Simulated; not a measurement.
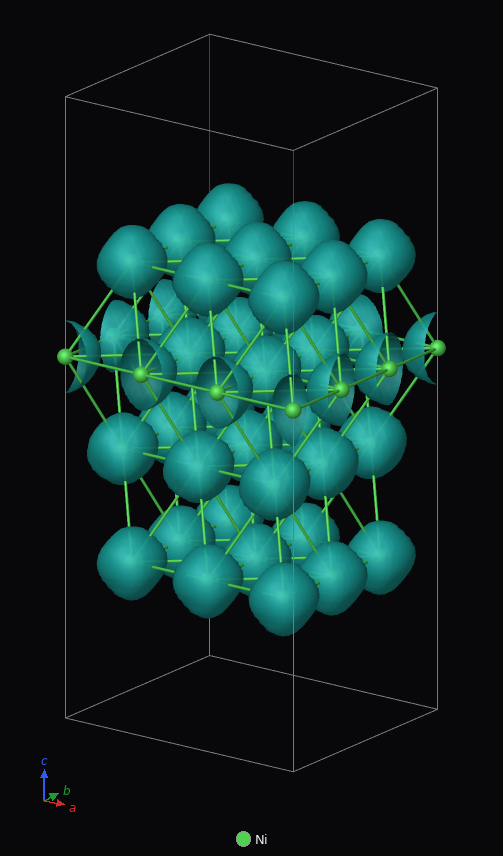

*Ni (slab). Isosurface of the spin density (up minus down) at +0.1 e/Å³ (teal), seen slightly off an axis. Sticks mark near contacts.*

Spin-polarised.

The calculation used DFT PBEsol, scalar-relativistic, plane waves, PAW.

```cif
data_structure
_symmetry_space_group_name_H-M 'P 1'
_symmetry_Int_Tables_number 1
_cell_length_a 2.4488
_cell_length_b 2.4488
_cell_length_c 22.9984
_cell_angle_alpha 90.000
_cell_angle_beta 90.000
_cell_angle_gamma 120.000
_cell_volume 119.44
loop_
_atom_site_label
_atom_site_type_symbol
_atom_site_fract_x
_atom_site_fract_y
_atom_site_fract_z
_atom_site_occupancy
Ni1 Ni 0.66667 0.33333 0.36959 1
Ni2 Ni 0.33333 0.66667 0.45653 1
Ni3 Ni 0.00000 0.00000 0.54298 1
Ni4 Ni 0.66667 0.33333 0.62878 1
```

Where is the spin, and how is it ordered?

Answer. The largest spin moments sit on Ni: +0.7 μB (×4) in one cell of 4 atoms: parallel main moments (a ferromagnetic arrangement) in this solution. The cell of the calculation (4 atoms) carries 2.6 μB of net spin moment.

Run time: a run of the PBEsol relaxation behind this (4 atoms in its input) took 22 s of wall time on 2 threads of Intel Xeon 6975P-C (Granite Rapids), with a peak memory of 0.53 GiB. The host was shared, and the program was a development build.
